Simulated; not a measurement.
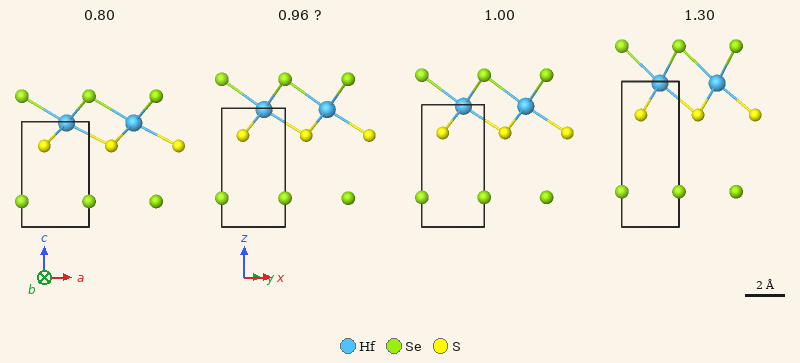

A scan of crystalline HfSeS (P3m1): the ratio of the cell's length along z to its lengths across, counted as 1 for the reference, is changed at fixed volume (a c/a path), with the atoms kept at their fractional coordinates. x, y and z are the Cartesian axes of the input. The picture is a ball-and-stick view of the cell of the calculation, repeated 2 × 1 × 1 with one cell outlined, seen along the b axis.

All numbers below come from DFT PBEsol, scalar-relativistic, plane waves, PAW. (plane-wave cutoff 420 eV; k-point mesh 9 × 9 × 6; occupations gaussian; smearing width 0.05 eV; no spin polarisation). Energies (free energies at the smearing named) are counted from the cell as listed in its source, which wasn't relaxed.

| axial ratio over its reference value | E − E(ref) (meV/atom) |
| --- | --- |
| 0.80 | 167.1 |
| 0.85 | 100.2 |
| 0.92 | 35.0 |
| 0.96 | ? |
| 1.00 | 0.0 |
| 1.05 | −0.6 |
| 1.10 | 15.3 |
| 1.20 | 88.8 |
| 1.30 | 202.5 |

### Fill in the missing row.

A straight line between the two neighbours gives 17.5 meV/atom. A cubic through the four nearest rows (0.85, 0.92, 1.00, 1.05) gives, with Lagrange weights, (−0.0686)(100.2) + (0.5440)(35.0) + (0.6600)(0.0) + (−0.1354)(−0.6) = 12.2 meV/atom. The calculation gives 12.2 meV/atom, so the cubic is right to the digits shown and the straight line 5.3 meV/atom too high, as the curve bends upwards here.

The whole profile:

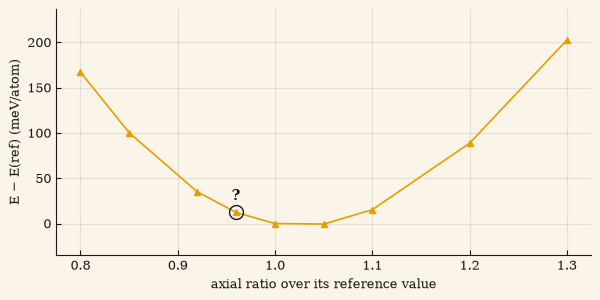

Cost: 9 of the runs behind this (PBEsol single point; inputs of 3 atoms) needed 4.1 to 4.9 s of wall time each (median 4.7 s), on one thread (processor not recorded). The program was a development build.
